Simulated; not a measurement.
System: zincblende AlN, space group F-43m, 2 atoms in the primitive cell, relaxed with r2SCAN; unstrained, cubic a = 4.370 Å. The cell is strained along y with the other two lengths held; symmetry fixes the atoms. Points keep the names of the unstrained cell; those that the strain makes unlike carry their directions on the cubic axes x, y, z. r2SCAN, built-in PAW set, no spin polarisation, no spin-orbit coupling, 10×10×10 k mesh, 500 eV cutoff, fixed occupations.

At 0 % the lowest conduction levels at the points plotted lie 3.94 eV (X [010]), 3.94 eV (X [100]/[001]) and 4.84 eV (Γ) above the valence top at Γ.

### How does each level move from −4.81 % to +1.63 %?

X [010] rises by 0.25 eV, X [100]/[001] falls by 0.06 eV and Γ falls by 0.50 eV. Unstrained, the X points are equivalent. At −4.81 % the lowest conduction level is 3.71 eV at X [010] and 3.94 eV at X [100]/[001] above the valence top, a splitting of 0.23 eV, or 49 meV for each 1 % of strain on average.

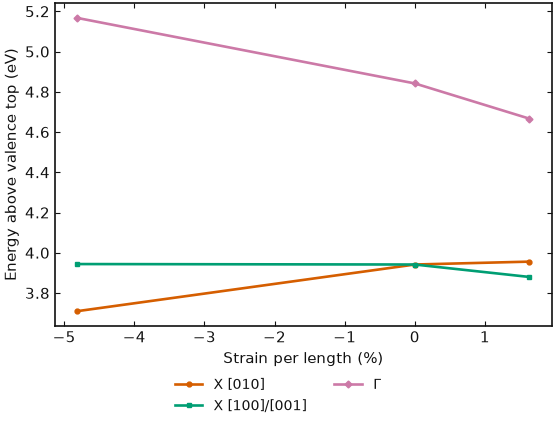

Lowest conduction level at each named k point, counted from the valence-band top at Γ.

| strain | X [010] (eV) | X [100]/[001] (eV) | Γ (eV) |
| --- | --- | --- | --- |
| −4.81 % | 3.71 | 3.94 | 5.17 |
| 0 % | 3.94 | 3.94 | 4.84 |
| +1.63 % | 3.96 | 3.88 | 4.67 |

The strain splits the threefold valence top at Γ, and levels count from its highest part. The PAW data sets were made with another functional. LDA, GGA and most meta-GGA functionals understate gaps. The usual form of AlN is wurtzite.

Timing: 3 timed runs behind this (r2SCAN single point; inputs of 2 atoms) needed 0.79 to 0.99 s of wall time each, on 4 threads of Intel Xeon 6975P-C (Granite Rapids). Launch command: `dft run input.yaml --threads 4 --pin off --max-ram 5529MiB --backend cpu --events-out ev --progress --plain --runs-dir out`. The hosts were shared, so the times are rough. The program was a development build.
